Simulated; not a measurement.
Li2HfN2, space group P-3m1 (No. 164), a = 3.228 Å, b = 3.228 Å, c = 5.419 Å, α = 90.00°, β = 90.00°, γ = 120.00°

| site | Wyckoff | x | y | z |
| --- | --- | --- | --- | --- |
| Li | 2d | 0.6667 | 0.3333 | 0.3820 |
| Hf | 1a | 0.0000 | 0.0000 | 0.0000 |
| N | 2d | 0.6667 | 0.3333 | 0.7785 |

Origin: the end point of a relaxation with DFT PBEsol, scalar-relativistic, plane waves, PAW.

**Describe the coordination of Hf.**

HfN6: a slightly distorted octahedron (coordination number 6, S = 0.19; next best trigonal prism, S = 16.5). Bonds: 6 × Hf–N 2.22 Å. The next neighbour, not counted, lies at 2.79 Å.

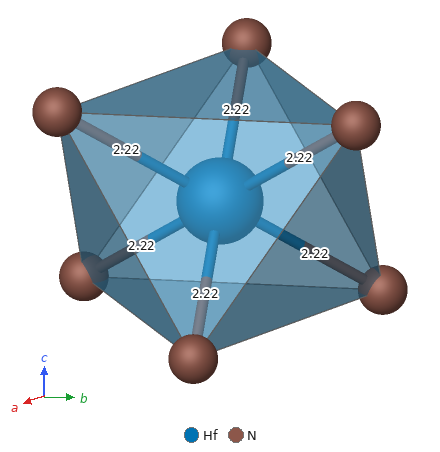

The polyhedron about Hf. Continuous shape measures are computed against ideal polyhedra (0 is ideal; above about 3 the distortion is strong).

Run time: the PBEsol cell relaxation behind this (5 atoms in its input) needed 48 s on one thread (processor not recorded). The program was a development build.
